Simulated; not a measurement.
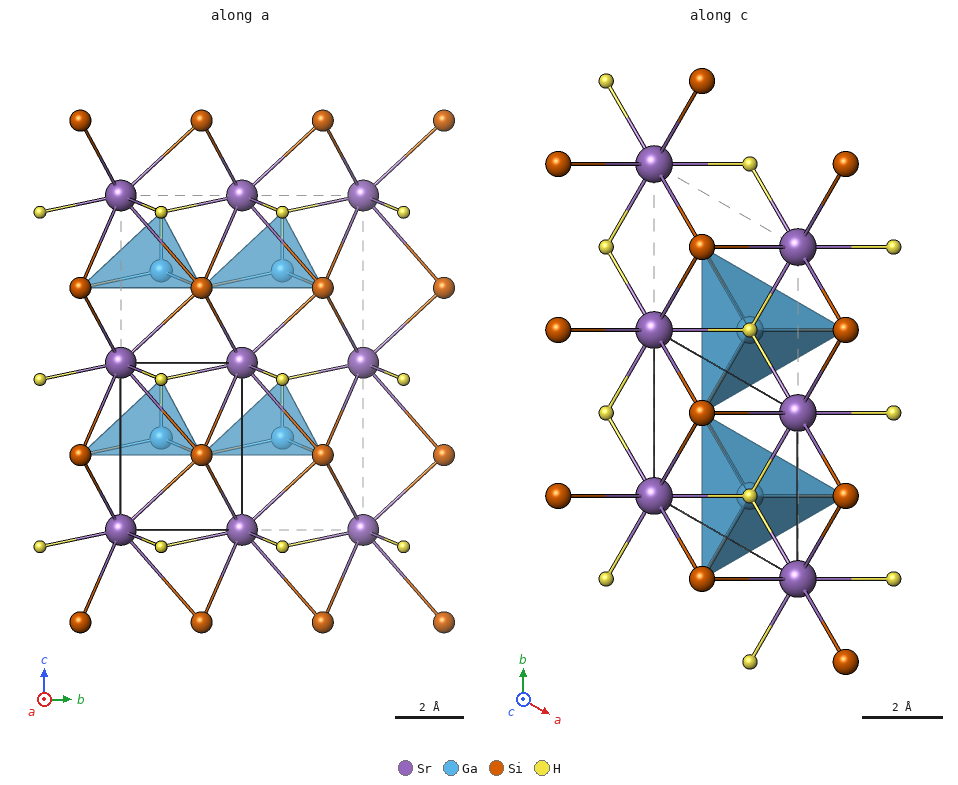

View along the a axis and along the c axis, drawn as a polyhedral model. A 1×2×2 array of cells is drawn; the conventional unit cell has the solid edges. A few atoms beyond the faces are included.

SrGaSiH, space group P3m1 (No. 156), a = 4.17 Å, b = 4.17 Å, c = 4.98 Å, α = 90.00°, β = 90.00°, γ = 120.00°.

Method used: unnamed code, DFT, PBE with spin-orbit coupling, plane waves, PAW. It ran with a 420 eV plane-wave basis, 12×12×6 k-points, Fermi-Dirac smearing of 0.02 eV, no moments seeded, so the run stays non-magnetic, spinor wavefunctions.

**Classify it as metallic or gapped, with the value.**

A semiconductor at this level, with a gap of 0.46 eV, indirect; the smallest direct gap is 1.24 eV.

**What pressure does the calculation give for this cell?**

The computed pressure is 1.0 GPa (compressed: it would expand).

Provenance: a structure as deposited in the Crystallography Open Database. Earlier steps of the study may have refined or changed the cell and positions. A calculation with the program used it as input.

The run behind this (4 atoms in its input) took 21 s on 2 threads of Intel Xeon 6975P-C (Granite Rapids). Command: `dft run input.yaml --threads 2 --pin off --max-ram 2211MiB --backend cpu --events-out ev --progress --plain --runs-dir out`. The host was shared with other jobs. The program was a development build.
